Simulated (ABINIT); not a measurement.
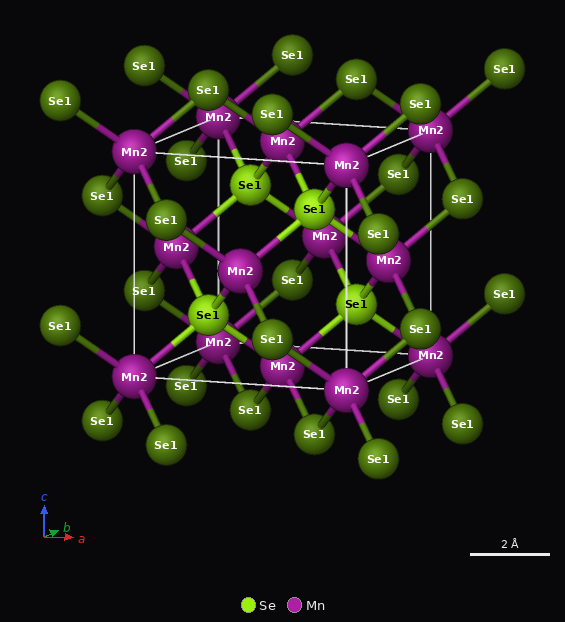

**Figure 1.** The input geometry (ball-and-stick view of the cell 4 times as large as that of the calculation, set on its symmetry axes, seen slightly off an axis; neighbours outside the cell are drawn fainter; atoms are numbered from 1 in the order of the input). An atom can appear more than once, as a periodic image. Near neighbours in the periodic cell (some may lie outside the picture): Se has 4 Mn at 2.52 Å; Mn has 4 Se at 2.52 Å.

**Geometry relaxation of MnSe (part 1 of 3)**

MnSe (F-43m, 2 atoms in the cell), computed with Kohn-Sham DFT of a periodic cell, LDA, PseudoDojo NC SR LDA v0.4.1 standard, spin-polarised (ABINIT 10.8.3).

The structure derives from an entry of the Crystallography Open Database.

## The program's output
```
.Version 10.8.3 of ABINIT
 Symmetries : space group F-4 3 m (#216); Bravais cF (face-center cubic)
================================================================================
 Values of the parameters that define the memory need of the present run
     intxc =       0    ionmov =       2      iscf =       7    lmnmax =       6
     lnmax =       6     mgfft =      54  mpssoang =       3    mqgrid =    3001
     natom =       2  nloc_mem =       1    nspden =       2   nspinor =       1
    nsppol =       2      nsym =      24    n1xccc =    2501    ntypat =       2
    occopt =       3   xclevel =       1
       mpw =        6672          nfft =      157464          nkpt =          16
================================================================================
================================================================================

--------------------------------------------------------------------------------
------------- Echo of variables that govern the present computation ------------
--------------------------------------------------------------------------------
 -outvars: echo values of preprocessed input variables --------
            acell      7.7769060755E+00  7.7769060755E+00  7.7769060755E+00 Bohr
              amu      7.89600000E+01  5.49380500E+01
          chkprim           0
      chksymtnons           0
          dilatmx      1.08000000E+00
             ecut      4.80000000E+01 Hartree
           ecutsm      5.00000000E-01 Hartree
           ionmov           2
              ixc           7
         kptrlatt        6    0    0      0    6    0      0    0    6
          kptrlen      4.66614365E+01
            natom           2
            nband          21
            ngfft          54      54      54
             nkpt          16
           nspden           2
           nsppol           2
            nstep          80
             nsym          24
            ntime          50
           ntypat           2
           occopt           3
          optcell           2
           prtden           0
        prtebands           0
           prteig           0
            prtwf           0
            rprim      0.0000000000E+00  7.0710678120E-01  7.0710678120E-01
                       7.0710678120E-01  0.0000000000E+00  7.0710678120E-01
                       7.0710678120E-01  7.0710678120E-01  0.0000000000E+00
          spgroup         216
           spinat      0.0000000000E+00  0.0000000000E+00  0.0000000000E+00
                       0.0000000000E+00  0.0000000000E+00  4.0000000000E+00
           tolmxf      2.00000000E-05
           tolsym      1.00000000E-06
           tolvrs      1.00000000E-12
           tsmear      1.83746611E-03 Hartree
            typat      1  2
           xangst      4.3649999971E+00  4.3649999971E+00  4.3649999971E+00
                       0.0000000000E+00  0.0000000000E+00  0.0000000000E+00
            xcart      8.2486545341E+00  8.2486545341E+00  8.2486545341E+00
                       0.0000000000E+00  0.0000000000E+00  0.0000000000E+00
             xred      7.5000000000E-01  7.5000000000E-01  7.5000000000E-01
                       0.0000000000E+00  0.0000000000E+00  0.0000000000E+00
            znucl       34.00000   25.00000

================================================================================

 chkinp: Checking input parameters for consistency.

================================================================================
== DATASET  1 ==================================================================

--- !DatasetInfo
iteration_state: {dtset: 1, }
dimensions: {natom: 2, nkpt: 16, mband: 21, nsppol: 2, nspinor: 1, nspden: 2, mpw: 6672, }
cutoff_energies: {ecut:  48.0, pawecutdg:  -1.0, }
electrons: {nelect:   3.10000000E+01, charge:   0.00000000E+00, occopt:   3.00000000E+00, tsmear:   1.83746611E-03, }
meta: {optdriver: 0, ionmov: 2, optcell: 2, iscf: 7, paral_kgb: 0, }
...

 Exchange-correlation functional for the present dataset will be:
  LDA: Perdew-Wang 92 LSD fit to Ceperley-Alder data - ixc=7
  J.P.Perdew and Y.Wang, PRB 45, 13244 (1992)

 Real(R)+Recip(G) space primitive vectors, cartesian coordinates (Bohr,Bohr^-1):
 R(1)=  0.0000000  5.4991030  5.4991030  G(1)= -0.0909239  0.0909239  0.0909239
 R(2)=  5.4991030  0.0000000  5.4991030  G(2)=  0.0909239 -0.0909239  0.0909239
 R(3)=  5.4991030  5.4991030  0.0000000  G(3)=  0.0909239  0.0909239 -0.0909239
 Unit cell volume ucvol=  3.3258723E+02 bohr^3
 Angles (23,13,12)=  6.00000000E+01  6.00000000E+01  6.00000000E+01 degrees

 getcut: wavevector=  0.0000  0.0000  0.0000  ngfft=  54  54  54
         ecut(hartree)=     55.987   => boxcut(ratio)=   2.06218

--- Pseudopotential description ------------------------------------------------
- pspini: atom type   1  psp file is ./Se.upf
  34.00000  16.00000  180309                  znucl, zion, pspdat
12 -1012 2 -1 1198                            pspcod,pspxc,lmax,lloc,mmax
     nproj     2     2     2

- pspini: atom type   2  psp file is ./Mn.upf
  25.00000  15.00000  201201                  znucl, zion, pspdat
12 -1012 2 -1 1430                            pspcod,pspxc,lmax,lloc,mmax
     nproj     2     2     2

   1.38611693E+03                                ecore*ucvol(ha*bohr**3)
--------------------------------------------------------------------------------

================================================================================

=== [ionmov= 2] Broyden-Fletcher-Goldfarb-Shanno method (forces)
================================================================================

--- Iteration: ( 1/50) Internal Cycle: (1/1)
--------------------------------------------------------------------------------

---SELF-CONSISTENT-FIELD CONVERGENCE--------------------------------------------

--- !BeginCycle
iteration_state: {dtset: 1, itime: 1, icycle: 1, }
solver: {iscf: 7, nstep: 80, nline: 4, wfoptalg: 0, }
tolerances: {tolvrs: 1.00E-12, }
...

     iter   Etot(hartree)      deltaE(h)  residm     vres2   difmagsph maxmagsph
 ETOT  1  -229.29144557295    -2.293E+02 1.678E+00 1.225E+03 1.747E+00 1.747E+00
 ETOT  2  -225.86931961105     3.422E+00 7.277E-02 7.101E+04 1.151E+00 5.961E-01
 ETOT  3  -229.82194446001    -3.953E+00 5.388E-03 2.577E+03 2.017E+00 2.613E+00
 ETOT  4  -229.94132860974    -1.194E-01 2.329E-03 5.604E+02 6.137E-01 3.227E+00
 ETOT  5  -229.96205146945    -2.072E-02 2.007E-03 2.806E+02 2.414E-01 3.468E+00
 ETOT  6  -229.97964344018    -1.759E-02 1.446E-03 6.881E+01 4.674E-01 3.936E+00
 ETOT  7  -229.98178256711    -2.139E-03 5.131E-04 2.077E+01 3.656E-02 3.972E+00
 ETOT  8  -229.98261610542    -8.335E-04 5.090E-04 7.581E-01 2.623E-02 3.946E+00
 ETOT  9  -229.98266912265    -5.302E-05 2.637E-04 7.867E-02 1.871E-02 3.965E+00
 ETOT 10  -229.98266704235     2.080E-06 2.683E-04 1.311E-01 6.546E-05 3.965E+00
 ETOT 11  -229.98267240274    -5.360E-06 1.012E-04 1.561E-02 1.071E-03 3.966E+00
 ETOT 12  -229.98267305277    -6.500E-07 1.469E-04 1.020E-03 2.397E-04 3.966E+00
 ETOT 13  -229.98267309931    -4.655E-08 6.307E-05 4.787E-05 2.806E-04 3.965E+00
 ETOT 14  -229.98267310134    -2.022E-09 1.013E-04 6.033E-07 8.308E-05 3.965E+00
 ETOT 15  -229.98267310136    -2.311E-11 6.157E-05 3.935E-08 7.547E-06 3.965E+00
 ETOT 16  -229.98267310138    -1.808E-11 6.856E-05 1.681E-09 1.103E-06 3.965E+00
 ETOT 17  -229.98267310138     5.969E-13 5.873E-05 6.402E-11 2.957E-07 3.965E+00
 ETOT 18  -229.98267310136     1.208E-11 4.476E-05 4.546E-12 1.088E-07 3.965E+00
 ETOT 19  -229.98267310138    -1.108E-11 5.510E-05 2.609E-13 3.718E-08 3.965E+00

 At SCF step   19       vres2   =  2.61E-13 < tolvrs=  1.00E-12 =>converged.

 Cartesian components of stress tensor (hartree/bohr^3)
  sigma(1 1)=  1.16104197E-04  sigma(3 2)=  0.00000000E+00
  sigma(2 2)=  1.16104197E-04  sigma(3 1)=  0.00000000E+00
  sigma(3 3)=  1.16104197E-04  sigma(2 1)=  0.00000000E+00

--- !ResultsGS
iteration_state: {dtset: 1, itime: 1, icycle: 1, }
comment   : Summary of ground state results
lattice_vectors:
- [  0.0000000,   5.4991030,   5.4991030, ]
- [  5.4991030,   0.0000000,   5.4991030, ]
- [  5.4991030,   5.4991030,   0.0000000, ]
lattice_lengths: [   7.77691,    7.77691,    7.77691, ]
lattice_angles: [ 60.000,  60.000,  60.000, ] # degrees, (23, 13, 12)
lattice_volume:   3.3258723E+02
convergence: {deltae: -1.108E-11, res2:  2.609E-13, residm:  5.510E-05, diffor: null, }
etotal    :  -2.29982673E+02
entropy   :   0.00000000E+00
fermie    :   1.63470309E-01
cartesian_stress_tensor: # hartree/bohr^3
- [  1.16104197E-04,   0.00000000E+00,   0.00000000E+00, ]
- [  0.00000000E+00,   1.16104197E-04,   0.00000000E+00, ]
- [  0.00000000E+00,   0.00000000E+00,   1.16104197E-04, ]
pressure_GPa:  -3.4159E+00
xred      :
- [  7.5000E-01,   7.5000E-01,   7.5000E-01, Se]
- [  0.0000E+00,   0.0000E+00,   0.0000E+00, Mn]
cartesian_forces: # hartree/bohr
- [ -1.06176291E-47,   3.82540402E-31,   1.06176291E-47, ]
- [  1.06176291E-47,  -3.82540402E-31,  -1.06176291E-47, ]
force_length_stats: {min:   3.82540402E-31, max:   3.82540402E-31, mean:   3.82540402E-31, }
...

 Integrated electronic and magnetization densities in atomic spheres:
 ------------------------------------------------------------------------------------------------------------
 Radius=ratsph(iatom), smearing ratsm=  0.0000. Diff(up-dn)=approximate z local magnetic moment.
    Atom    Radius    up_density   dn_density  Total(up+dn)  Diff(up-dn)
    1 Se   2.00000     6.676779     6.608324     13.285103     0.068455
    2 Mn   2.00000     8.379285     4.414097     12.793382     3.965189
 ------------------------------------------------------------------------------------------------------------
  Sum:                15.056064    11.022420     26.078485     4.033644
 Total magnetization (from the atomic spheres):                4.033644
 Total magnetization (exact up - dn):                          4.748958

---OUTPUT-----------------------------------------------------------------------

 Cartesian coordinates (xcart) [bohr]
  8.24865453411229E+00  8.24865453411229E+00  8.24865453411229E+00
  0.00000000000000E+00  0.00000000000000E+00  0.00000000000000E+00
 Reduced coordinates (xred)
  7.50000000000000E-01  7.50000000000000E-01  7.50000000000000E-01
  0.00000000000000E+00  0.00000000000000E+00  0.00000000000000E+00
 Cartesian forces (fcart) [Ha/bohr]; max,rms= 3.82540E-31 2.20860E-31 (free atoms)
 -1.06176290518786E-47  3.82540401932790E-31  1.06176290518786E-47
  1.06176290518786E-47 -3.82540401932790E-31 -1.06176290518786E-47
 Gradient of E wrt nuclear positions in reduced coordinates (gred)
 -2.10362908058937E-30  3.60287428045682E-63 -2.10362908058937E-30
  2.10362908058937E-30 -3.60287428045682E-63  2.10362908058937E-30
 Scale of Primitive Cell (acell) [bohr]
  7.77690607550000E+00  7.77690607550000E+00  7.77690607550000E+00
 Real space primitive translations (rprimd) [bohr]
  0.00000000000000E+00  5.49910302274153E+00  5.49910302274153E+00
  5.49910302274153E+00  0.00000000000000E+00  5.49910302274153E+00
  5.49910302274153E+00  5.49910302274153E+00  0.00000000000000E+00
 Unitary Cell Volume (ucvol) [Bohr^3]=  3.32587225176895E+02
 Angles (23,13,12)= [degrees]
  6.00000000000000E+01  6.00000000000000E+01  6.00000000000000E+01
 Lengths [Bohr]
  7.77690607564795E+00  7.77690607564795E+00  7.77690607564795E+00
 Stress tensor in cartesian coordinates (strten) [Ha/bohr^3]
  1.16104196607503E-04  0.00000000000000E+00  0.00000000000000E+00
  0.00000000000000E+00  1.16104196607507E-04  0.00000000000000E+00
  0.00000000000000E+00  0.00000000000000E+00  1.16104196607502E-04
 Total energy (etotal) [Ha]= -2.29982673101376E+02

--- Iteration: ( 2/50) Internal Cycle: (1/1)
--------------------------------------------------------------------------------

---SELF-CONSISTENT-FIELD CONVERGENCE--------------------------------------------

--- !BeginCycle
iteration_state: {dtset: 1, itime: 2, icycle: 1, }
solver: {iscf: 7, nstep: 80, nline: 4, wfoptalg: 0, }
tolerances: {tolvrs: 1.00E-12, }
...

     iter   Etot(hartree)      deltaE(h)  residm     vres2   difmagsph maxmagsph
 ETOT  1  -229.96708683037    -2.300E+02 9.545E-03 3.707E+02 3.968E+00 3.968E+00
 ETOT  2  -229.95304235272     1.404E-02 2.766E-04 5.010E+02 4.612E-02 3.922E+00
 ETOT  3  -229.98166861369    -2.863E-02 7.229E-04 3.079E+01 2.172E-02 3.941E+00
 ETOT  4  -229.98301832798    -1.350E-03 5.683E-05 1.002E+00 1.202E-02 3.953E+00
 ETOT  5  -229.98305221512    -3.389E-05 3.262E-05 1.693E-02 1.640E-03 3.952E+00
 ETOT  6  -229.98305337744    -1.162E-06 3.813E-05 2.227E-04 7.770E-04 3.953E+00
 ETOT  7  -229.98305340002    -2.258E-08 3.420E-05 3.951E-05 3.221E-04 3.953E+00
 ETOT  8  -229.98305340332    -3.303E-09 2.973E-05 2.832E-06 1.551E-04 3.953E+00
 ETOT  9  -229.98305340369    -3.659E-10 3.011E-05 4.033E-07 7.369E-05 3.953E+00
 ETOT 10  -229.98305340371    -1.816E-11 2.484E-05 1.391E-08 4.724E-06 3.953E+00
 ETOT 11  -229.98305340371    -4.661E-12 2.608E-05 9.913E-10 2.187E-06 3.954E+00
 ETOT 12  -229.98305340371     9.379E-13 2.068E-05 5.441E-11 3.318E-07 3.954E+00
 ETOT 13  -229.98305340371     3.752E-12 2.225E-05 2.869E-12 1.791E-07 3.954E+00
 ETOT 14  -229.98305340371     8.527E-13 1.723E-05 2.956E-13 1.791E-08 3.954E+00

 At SCF step   14       vres2   =  2.96E-13 < tolvrs=  1.00E-12 =>converged.

 Cartesian components of stress tensor (hartree/bohr^3)
  sigma(1 1)=  1.03011577E-04  sigma(3 2)=  0.00000000E+00
  sigma(2 2)=  1.03011577E-04  sigma(3 1)=  0.00000000E+00
  sigma(3 3)=  1.03011577E-04  sigma(2 1)=  0.00000000E+00

--- !ResultsGS
iteration_state: {dtset: 1, itime: 2, icycle: 1, }
comment   : Summary of ground state results
lattice_vectors:
- [  0.0000000,   5.4799490,   5.4799490, ]
- [  5.4799490,   0.0000000,   5.4799490, ]
- [  5.4799490,   5.4799490,   0.0000000, ]
lattice_lengths: [   7.74982,    7.74982,    7.74982, ]
lattice_angles: [ 60.000,  60.000,  60.000, ] # degrees, (23, 13, 12)
lattice_volume:   3.2912399E+02
convergence: {deltae:  8.527E-13, res2:  2.956E-13, residm:  1.723E-05, diffor: null, }
etotal    :  -2.29983053E+02
entropy   :   0.00000000E+00
fermie    :   1.66398770E-01
cartesian_stress_tensor: # hartree/bohr^3
- [  1.03011577E-04,   0.00000000E+00,   0.00000000E+00, ]
- [  0.00000000E+00,   1.03011577E-04,   0.00000000E+00, ]
- [  0.00000000E+00,   0.00000000E+00,   1.03011577E-04, ]
pressure_GPa:  -3.0307E+00
xred      :
- [  7.5000E-01,   7.5000E-01,   7.5000E-01, Se]
- [ -3.4782E-32,   3.4782E-32,  -3.4782E-32, Mn]
cartesian_forces: # hartree/bohr
- [ -1.91938748E-31,  -1.91938748E-31,   5.75816243E-31, ]
- [  1.91938748E-31,   1.91938748E-31,  -5.75816243E-31, ]
force_length_stats: {min:   6.36588809E-31, max:   6.36588809E-31, mean:   6.36588809E-31, }
...

 Integrated electronic and magnetization densities in atomic spheres:
 ------------------------------------------------------------------------------------------------------------
 Radius=ratsph(iatom), smearing ratsm=  0.0000. Diff(up-dn)=approximate z local magnetic moment.
    Atom    Radius    up_density   dn_density  Total(up+dn)  Diff(up-dn)
    1 Se   2.00000     6.674416     6.606987     13.281403     0.067428
    2 Mn   2.00000     8.381337     4.427836     12.809173     3.953500
 ------------------------------------------------------------------------------------------------------------
  Sum:                15.055753    11.034824     26.090577     4.020929
 Total magnetization (from the atomic spheres):                4.020929
 Total magnetization (exact up - dn):                          4.727546

---OUTPUT-----------------------------------------------------------------------
```

Timing: a run of the LDA cell relaxation behind this (2 atoms in its input) took 7.5 min of wall time on 4 MPI ranks of Intel Xeon Platinum 8259CL (Skylake/Cascade Lake). Command: `mpirun --bind-to none -np 4 abinit run.abi > log 2>&1`. The host was shared, so the time is rough.
